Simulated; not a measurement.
# Single-point calculation of Ni$_{3}$Ge (part 1 of 2)

Ni$_{3}$Ge (4 atoms in the cell), computed with DFT, LDA, PAW with the program's default frozen-core files, scalar-relativistic, spin-polarised.

The structure derives from a Materials Project entry. It belongs to a series of runs on one base structure; here: free moments from the typed start, PAW files. Figures and captions count atoms from 1; the log counts them from 0 in places.

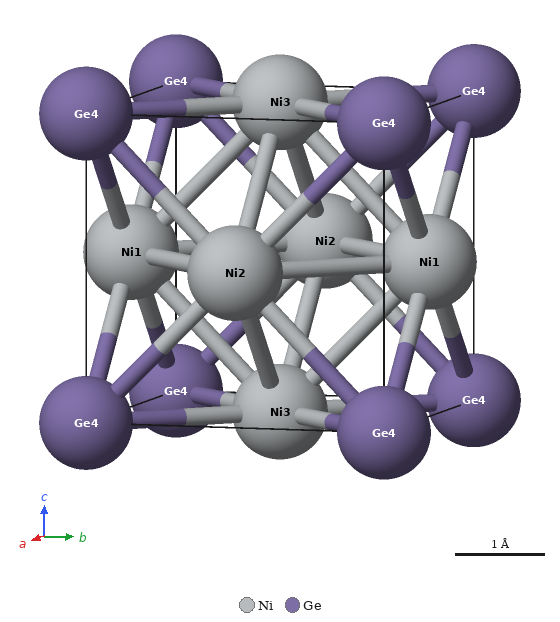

*The structure (ball-and-stick view of the cell of the calculation, seen slightly off an axis; atoms are numbered from 1 in the order of the input).*

Near neighbours in the crystal (not all of them lie inside the picture): Ni has 4 Ge at 2.50 Å and 8 Ni at 2.50 Å; Ge has 12 Ni at 2.50 Å.

**Key numbers**

- outcome: converged
- space group (tolerance 0.01 Å): Pm-3m (221)
- electrons treated: 68
- free energy: −21537.2444 eV
- Fermi energy: 18.303 eV
- net moment of the cell: 0.00 μB
- integrated absolute moment: 0.00 μB
- pressure: −7.73 GPa
- electronic character: metal
- largest force (length of the vector): under 0.001 eV/Å
- hardware: 2 threads of Arm Neoverse V1, 24 GiB of memory available, shared host
- wall time: 9.4 s (CPU time 18 s)
- peak memory: 0.39 GiB

The program warns: starting moments were lost or changed. The cell is under a tension of 7.7 GPa at this level, so it is not at its volume of zero pressure.

**The input**
```yaml
crystal:
  lattice:
    - [3.5303341067, 0.0, 0.0]
    - [0.0, 3.5303341067, 0.0]
    - [0.0, 0.0, 3.5303341067]
  atoms:
    - { symbol: Ni, position: [0.5, 0.0, 0.5], spin: 1.5 }
    - { symbol: Ni, position: [0.0, 0.5, 0.5], spin: 1.5 }
    - { symbol: Ni, position: [0.5, 0.5, 0.0], spin: 1.5 }
    - { symbol: Ge, position: [0.0, 0.0, 0.0] }
magnetization:
  spin_polarized: true
kpoints:
  mp_grid: { grid: [8, 8, 8] }
scf:
  occupations: { method: fermi_dirac, width: 0.05 }
  lower_state_search: "off"
hamiltonian:
  xc: lda
  pseudopotentials: { kind: paw }
output:
  forces: true
  stress: true
  eigenvalues: true
  populations: true
  dos: { projected: true, de: 0.1, e_range: [-8, 5] }
  write_density: true
  write_potential: true
  elf: true
  volumetric_format: npy
```

Run as:
```bash
dft run input.yaml --threads 2 --pin off --max-ram 6144MiB --backend cpu --events-out ev --progress --plain --runs-dir out
```

**Log**
```
Engine: dft, aarch64-unknown-linux-gnu
Pseudopotentials: kind: paw
Pseudopotential: Ni, paw, valence charge 18, recommended cutoff 420 eV (normal), Ni.paw
Pseudopotential: Ge, paw, valence charge 14, recommended cutoff 420 eV (normal), Ge.paw
Functional definition: SPW92
  exchange = slater_x
  correlation = pw_c
Crystal: 4 atoms, lattice volume = 43.999 Å³
Basis set: ecut = 420 eV, 847 PW (Γ)
Bands: 44, of which v1, the nominal top of the filled ones, is band 34 counted from 1 (33 counted from 0)
Symmetry: 48 space group operations
Space group: Pm-3m (ITA 221), of the structure as read, at distance tolerance 3.5e-5 Å
Magnetic group: BNS 221.92 (UNI 1594), of the structure as read, at distance tolerance 3.5e-5 Å
k-points: 35 of 512
Non-local potential: Ni, projectors of the file, l = 0: 3, l = 1: 2, l = 2: 3, l = 3: 1
Non-local potential: Ge, projectors of the file, l = 0: 2, l = 1: 2, l = 2: 3, l = 3: 1
PAW form: soft (Blöchl's): semilocal exchange-correlation on the pseudo side does not see the compensation charge
PAW frozen core: Ni, regenerated for the run's functional, and the local potential with it (the file was generated under x = pbe(κ = 0.804, μ = 0.2195149727645171), c = pbe(β = 0.06672455060314922))
PAW frozen core: Ge, regenerated for the run's functional, and the local potential with it (the file was generated under x = pbe(κ = 0.804, μ = 0.2195149727645171), c = pbe(β = 0.06672455060314922))
PAW one-centre angular grid: Ni, 590 points (default); XC on 64 Gauss nodes
PAW one-centre angular grid: Ge, 590 points (default); XC on 64 Gauss nodes
Initial density: superposition of atomic densities (chi_scale 0.1, normalization cell)
Starting moments: Σ|m| = 4.5 μB on 3 of 4 sites
Initial wavefunctions: pseudopotential atomic-orbital guess
Functional: x = slater, c = lda
SCF iter   1: F=—  HF=-21536.885854 eV  |F-HF|=—  |Δ(HF+E_count)|=         —  Δρ=1.53e-1 (↑8.72e-2 ↓1.53e-1)  dr2=2.92e0  dr2_m=5.61e0  M=1.035 μB ∫|m|=1.497 μB  β_m=0.30  ethr=3.10e-3  ⟨swp⟩=6.3  Hψ=10516  notcnv=0  defer=11
preconditioner: auto → Kerker (q_TF=auto, 2.934 Å⁻¹)  [metal: Δε(μ)=0.032 eV  Ē_g=15.266 eV  σ=0.050 eV  W_gap=0.16  n_scr=18 (ndim 8)  ℏωp=37.1 eV  f_vac=0.000  D(μ)=3.05/eV (n_scr^D=26)]
spin=Collinear: Kerker preconditioning applied to the charge; magnetization (m = ρ↑ − ρ↓) channel mixes plain (no charge-response kernel on spin).
SCF iter   2: F=—  HF=-21536.958332 eV  |F-HF|=—  |Δ(HF+E_count)|=   7.25e-2  Δρ=9.68e-2 (↑8.54e-2 ↓9.68e-2)  dr2=8.08e-1  dr2_m=3.25e0  M=0.908 μB ∫|m|=1.348 μB  β_m=0.30  ethr=3.10e-3  ⟨swp⟩=2.0  Hψ=4098  notcnv=0  defer=199
SCF iter   3: F=—  HF=-21537.010742 eV  |F-HF|=—  |Δ(HF+E_count)|=   5.24e-2  Δρ=8.05e-2 (↑6.94e-2 ↓8.05e-2)  dr2=4.38e-1  dr2_m=2.22e0  M=0.684 μB ∫|m|=1.110 μB  β_m=0.30  ethr=1.19e-3  ⟨swp⟩=2.0  Hψ=3362  notcnv=0  defer=199
SCF iter   4: F=—  HF=-21536.994458 eV  |F-HF|=—  |Δ(HF+E_count)|=   1.63e-2  Δρ=6.45e-2 (↑6.45e-2 ↓5.07e-2)  dr2=5.41e-2  dr2_m=1.33e0  M=0.608 μB ∫|m|=0.976 μB  β_m=0.30  ethr=6.44e-4  ⟨swp⟩=3.0  Hψ=4934  notcnv=0  defer=198
SCF iter   5: F=—  HF=-21537.082380 eV  |F-HF|=—  |Δ(HF+E_count)|=   8.79e-2  Δρ=5.05e-2 (↑5.05e-2 ↓4.57e-2)  dr2=8.69e-3  dr2_m=9.31e-1  M=0.470 μB ∫|m|=0.807 μB  β_m=0.30  ethr=7.95e-5  ⟨swp⟩=2.1  Hψ=5660  notcnv=0  defer=191
SCF iter   6: F=—  HF=-21537.141226 eV  |F-HF|=—  |Δ(HF+E_count)|=   5.88e-2  Δρ=4.07e-2 (↑4.07e-2 ↓3.66e-2)  dr2=1.15e-2  dr2_m=6.01e-1  M=0.393 μB ∫|m|=0.691 μB  β_m=0.30  ethr=1.28e-5  ⟨swp⟩=2.0  Hψ=5778  notcnv=0  defer=191
SCF iter   7: F=—  HF=-21537.174317 eV  |F-HF|=—  |Δ(HF+E_count)|=   3.31e-2  Δρ=3.29e-2 (↑3.18e-2 ↓3.29e-2)  dr2=5.80e-4  dr2_m=4.22e-1  M=0.305 μB ∫|m|=0.571 μB  β_m=0.30  ethr=1.28e-5  ⟨swp⟩=2.0  Hψ=4853  notcnv=0  defer=191
SCF iter   8: F=—  HF=-21537.198135 eV  |F-HF|=—  |Δ(HF+E_count)|=   2.38e-2  Δρ=2.65e-2 (↑2.55e-2 ↓2.65e-2)  dr2=3.40e-4  dr2_m=2.73e-1  M=0.260 μB ∫|m|=0.489 μB  β_m=0.30  ethr=8.53e-7  ⟨swp⟩=2.0  Hψ=4971  notcnv=0  defer=191
SCF iter   9: F=—  HF=-21537.214148 eV  |F-HF|=—  |Δ(HF+E_count)|=   1.60e-2  Δρ=2.15e-2 (↑2.01e-2 ↓2.15e-2)  dr2=6.82e-4  dr2_m=1.74e-1  M=0.230 μB ∫|m|=0.423 μB  β_m=0.30  ethr=5.00e-7  ⟨swp⟩=2.0  Hψ=5372  notcnv=0  defer=191
Mixer restart at iter 9: flushing history
spin-set hold released at iteration 9 (site moments contracting): the magnetisation degrees of freedom join the quasi-Newton model from the next iteration; the mixer history was flushed
SCF iter  10: F=—  HF=-21537.223842 eV  |F-HF|=—  |Δ(HF+E_count)|=   9.69e-3  Δρ=1.70e-2 (↑1.62e-2 ↓1.70e-2)  dr2=2.78e-4  dr2_m=1.11e-1  M=0.206 μB ∫|m|=0.370 μB  β_m=0.55  ethr=5.00e-7  ⟨swp⟩=2.0  Hψ=4556  notcnv=0  defer=191
SCF iter  11: F=—  HF=-21537.242024 eV  |F-HF|=—  |Δ(HF+E_count)|=   1.82e-2  Δρ=5.51e-3 (↑4.01e-3 ↓5.51e-3)  dr2=6.49e-4  dr2_m=9.13e-3  M=0.089 μB ∫|m|=0.152 μB  β_m=0.65  ethr=4.09e-7  ⟨swp⟩=2.6  Hψ=6211  notcnv=0  defer=191
SCF iter  12: F=—  HF=-21537.244246 eV  |F-HF|=—  |Δ(HF+E_count)|=   2.22e-3  Δρ=2.58e-3 (↑2.58e-3 ↓5.55e-4)  dr2=1.40e-3  dr2_m=8.24e-4  M=0.033 μB ∫|m|=0.056 μB  β_m=0.60  ethr=4.09e-7  ⟨swp⟩=2.2  Hψ=5624  notcnv=0  defer=191
SCF iter  13: F=—  HF=-21537.244250 eV  |F-HF|=—  |Δ(HF+E_count)|=   4.04e-6  Δρ=9.53e-4 (↑9.53e-4 ↓7.10e-4)  dr2=1.93e-5  dr2_m=2.78e-4  M=0.020 μB ∫|m|=0.034 μB  β_m=0.80  ethr=4.09e-7  ⟨swp⟩=2.1  Hψ=4987  notcnv=0  defer=191
SCF iter  14: F=—  HF=-21537.244364 eV  |F-HF|=—  |Δ(HF+E_count)|=   1.14e-4  Δρ=5.28e-4 (↑5.28e-4 ↓4.72e-4)  dr2=9.76e-7  dr2_m=1.00e-4  M=-0.010 μB ∫|m|=0.016 μB  β_m=0.73  ethr=2.83e-8  ⟨swp⟩=2.5  Hψ=5381  notcnv=0  defer=191
SCF iter  15: F=—  HF=-21537.244390 eV  |F-HF|=—  |Δ(HF+E_count)|=   2.65e-5  Δρ=2.31e-4 (↑2.31e-4 ↓9.68e-5)  dr2=4.48e-6  dr2_m=1.07e-5  M=-0.003 μB ∫|m|=0.005 μB  β_m=0.73  ethr=1.44e-9  ⟨swp⟩=2.3  Hψ=5360  notcnv=0  defer=191
SCF iter  16: F=—  HF=-21537.244393 eV  |F-HF|=—  |Δ(HF+E_count)|=   2.70e-6  Δρ=7.14e-5 (↑7.14e-5 ↓1.51e-5)  dr2=1.87e-6  dr2_m=3.62e-7  M=-0.001 μB ∫|m|=0.001 μB  β_m=0.84  ethr=1.44e-9  ⟨swp⟩=2.0  Hψ=4749  notcnv=0  defer=191
iter 17 did not close the SCF: its close was put off for a magnetic moment that had not settled (scf_convergence_deferred on its scf_iter line)
SCF iter  17: F=-21537.244393 eV  HF=-21537.244393 eV  |F-HF|=2.42e-9  |Δ(HF+E_count)|=   1.80e-7  Δρ=2.01e-6 (↑2.01e-6 ↓8.43e-7)  dr2=2.39e-9  dr2_m=5.02e-10  M=-0.000 μB ∫|m|=0.000 μB  β_m=0.81  ethr=1.47e-10  ⟨swp⟩=11.4  Hψ=21315  notcnv=0
iter 18 did not close the SCF: its close was put off for a magnetic moment that had not settled (scf_convergence_deferred on its scf_iter line)
SCF iter  18: F=-21537.244393 eV  HF=-21537.244393 eV  |F-HF|=2.18e-11  |Δ(HF+E_count)|=   2.89e-9  Δρ=1.96e-6 (↑1.94e-6 ↓1.96e-6)  dr2=2.73e-10  dr2_m=1.48e-9  M=-0.000 μB ∫|m|=0.000 μB  β_m=0.90  ethr=3.52e-12  ⟨swp⟩=4.0  Hψ=15485  notcnv=0
SCF iter  19: F=-21537.244393 eV  HF=-21537.244393 eV  |F-HF|=6.91e-11  |Δ(HF+E_count)|=  4.04e-10  Δρ=2.66e-7 (↑2.66e-7 ↓2.14e-7)  dr2=9.42e-11  dr2_m=1.15e-12  M=-0.000 μB ∫|m|=0.000 μB  ethr=1.00e-12  ⟨swp⟩=4.1  Hψ=13936  notcnv=0
WARN: the starting moments were not kept: the SCF closed with an absolute magnetisation of 1.0e-6 μB, where they sum to 4.5 μB in size (3 sites). That is at most 0.1 of that sum. Measured as dr2_m measures the in/out step, that magnetisation stands 5.9e-13 eV from none, at or under the dr2_threshold of 1.0e-7 eV: it is no larger than a step whose dr2_m would equal this threshold. The system may hold no moment; this SCF shows only that its start led to no more than that. To try another start: raise the starting moments (crystal.atoms[].spin, magnetization.per_species, magnetization.initial_magnetization, or on a non-collinear deck that types none of these the spinor_matrix: blocks that start its atoms; where the total moment is fixed, keep their sum and leave initial_magnetization as it is; typed ones take the place of any that the run laid by itself, positive ones on a crystal's lanthanoids without a Hubbard term where scf.initial_density.shell_occupations: [] is typed) or, if the notice of its spin-set hold's release reads "site moments contracting" or "site moments show no strong build", lengthen the hold (scf.mixing.spin_hold: { on: { confirm: 4 } }). Each may lead to a state that holds a moment. A second SCF, from the converged charge density, with the starting moments and any scf.initial_density.shell_occupations laid on it anew, would have followed, and was not run: the deck does not ask for one (magnetization.retry_lost_moments is false, the default). To let it run, set magnetization.retry_lost_moments: true and run the deck again, where that key's refused combinations let it; where memory then withholds it, that run's warning says so.
SCF 1 converged in 19 iterations: F = -21537.244393 eV  dr2 = 9.42e-11
  greatest PAW one-centre occupation: 1.002 electrons in one spin orbital (limit 2), on the Ni atom at site 2 (counted from 0), in its partial waves of l = 1
```

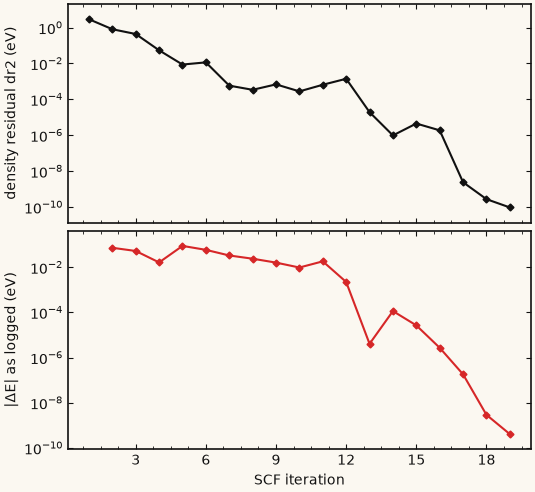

*Convergence of the self-consistent field: density residual dr2 and size of the energy change against the SCF iteration.*

The residual falls unevenly and jumps up by a factor of two or more 4 times on the way down.

```
SCF converged after 19 iterations
Magnetization: -0.0000 μB (34.0000 up, 34.0000 down)
Absolute magnetization: 0.0000 μB (∫|ρ↑−ρ↓|, with the PAW one-centre terms)
Spin contamination: 0.0000 ħ² per cell (⟨S²⟩ above its minimum at these occupations)
Per-site moments (μB) at R_I (Å): [(-3.071400895052604e-7, 1.0297333145144605), (-3.0714009003229503e-7, 1.0297333145144605), (-3.0714009001014676e-7, 1.0297333145144605), (3.241932008665355e-8, 1.0297333145144605)]
Free energy (F): -21537.244393 eV
Harris-Foulkes:  -21537.244393 eV  (|F-HF|=6.91e-11)
Internal energy: -21537.226846 eV  (E = F + TS)
E sigma→0 (E₀):  -21537.235619 eV
Entropy (-TS):   -0.017547 eV (-4.387 meV/atom)
Fermi energy:    18.303009 eV
```
